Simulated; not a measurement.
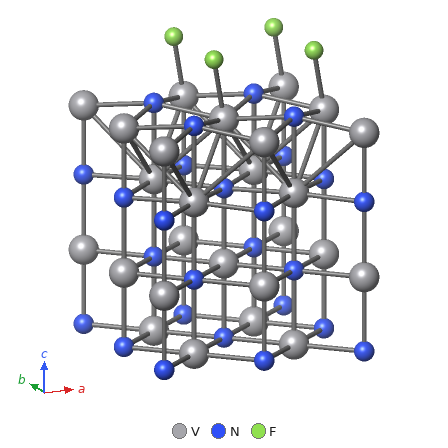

System: F lifted off a slab of content V₄N₄. The picture shows the slab (repeated in the plane, vacuum cut away).

Starting cell:
```xyz
9
Lattice="2.8799 0.0000 0.0000 0.0000 2.8799 0.0000 0.0000 0.0000 25.1093" Properties=species:S:1:pos:R:3 pbc="T T T"
V     1.4400    1.4400    8.5000
N     0.0000    0.0000    8.5000
V     0.0000    0.0000   10.5364
N     1.4400    1.4400   10.5364
V     1.4400    1.4400   12.6609
N     0.0000    0.0000   12.6011
V     0.0000    0.0000   14.4971
N     1.4400    1.4400   14.7532
F     2.3999    2.3999   16.2784
```

Method: energy and normal force of an adatom against its height over the highest atom of the given rigid slab, above the lowest point of a coarse grid of places, energies count from that point, plane waves with PAW datasets, Γ-centred k mesh. Level: PBEsol, no spin polarisation.

- wave cutoff: 420 eV
- k mesh: 10×10×1
- occupations: Gaussian
- smearing width: 0.1 eV
- boundary: dipole corrected
- adsorbate: F

What does the calculation give for the energy and force along normal against height? The height takes the values 0.975, 1.225, 1.525, 1.825, 2.225, 2.725, 3.525, 4.525 Å.

The energy is 5.295 eV at height 0.975 Å and 2.827 eV at 4.525 Å; the lowest computed point is at height 1.525 Å (0.000 eV), in a single well. The force along normal goes from 26.9 eV/Å at height 0.975 Å to −0.1 eV/Å at 4.525 Å, not monotonically, with a low of −2.4 eV/Å at 1.825 Å, and changes sign near 1.5 Å.

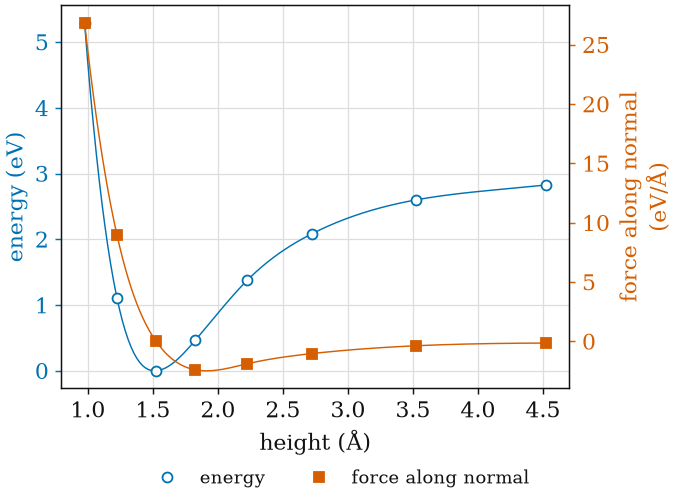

Keep in mind: atoms far too close; no spin polarisation, a magnetic state may lie lower; without spin the lifted atom lies too high; xc potential rough in thin density.

Wall times with 9 atoms in the input: PBEsol single point (7 runs), 14 s to 3.3 min each; PBEsol relaxation, 1.7 min. They ran on 2 threads of Arm Neoverse V2. Launch command: `dft run input.yaml --threads 2 --pin off --max-ram 5120MiB --backend cpu --events-out ev --progress --plain --runs-dir out`. The times give a sense of scale, and aren't a controlled comparison. The hosts were shared, so the times are rough. The program was a development build.
